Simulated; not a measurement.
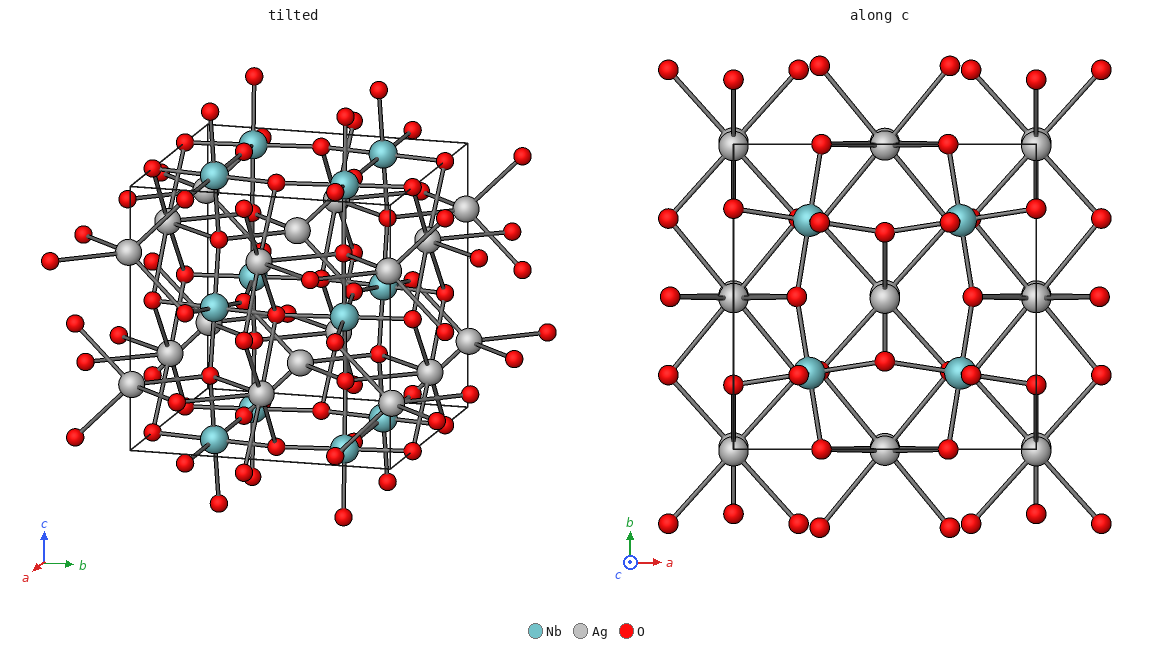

Structure drawing (ball-and-stick), viewed slightly off an axis and along the c axis. The parallelepiped is the conventional unit cell. Some atoms of the next cells are drawn as well.

NbAgO3, space group Cmcm (No. 63), a = 7.806 Å, b = 7.871 Å, c = 7.884 Å, α = 90.00°, β = 90.00°, γ = 90.00°. The structure comes from a structure listed in the Materials Project. Earlier steps of the study may have refined or changed the cell and positions. It went into a calculation with the program.

This one geometry was computed with an electronic-structure code (DFT, plane waves, PAW) at five levels of theory: PBE with spin-orbit coupling, PBE0, r2SCAN, PBE and HSE06. It was relaxed beforehand with r2SCAN.

Question: Which level gives the highest pressure at this volume, and what does that say about its equilibrium volume?

Answer: Highest: PBE with spin-orbit coupling (4.8 GPa) and PBE (4.8 GPa), which points to the largest equilibrium volume. Lowest, with the smallest volume: PBE0 (-2.0 GPa) and HSE06 (-1.9 GPa). Levels within 0.5 GPa of each other can't be told apart.

Question: How does the band gap change with the level of theory?

Answer: PBE with spin-orbit coupling: a gap of 1.05 eV, direct; PBE: a gap of 1.11 eV, direct; r2SCAN: a gap of 1.41 eV, direct; HSE06: a gap of 2.42 eV, direct; PBE0: a gap of 3.14 eV, direct.

Question: Collect the results in a table.

Answer:
| level | cutoff (eV) | k-mesh of the run's cell | gap (eV) | pressure (GPa) |
| --- | --- | --- | --- | --- |
| PBE with spin-orbit coupling | 420 | 6×6×4 | 1.05 | 4.8 |
| PBE0 | 420 | 4×4×2 | 3.14 | -2.0 |
| r2SCAN | 500 | 6×6×4 | 1.41 | 0.0 |
| PBE | 420 | 6×6×4 | 1.11 | 4.8 |
| HSE06 | 420 | 4×4×2 | 2.42 | -1.9 |

Gaps are taken on the k-mesh, the band path or extra points of each run.

Time and hardware: 5 timed runs behind this (inputs of 20 atoms) took 11 s to 2.6 min of wall time each (median 16 s), on one NVIDIA H100 GPU, with 2 threads of AMD EPYC 7R13 (Zen 3). Among them: r2SCAN single point, 11 s; PBE band structure, 16 s; HSE06 single point, 2.3 min; PBE0 single point, 2.6 min. This isn't a like-for-like benchmark. The hosts were shared, so the times are rough. The program was a development build.
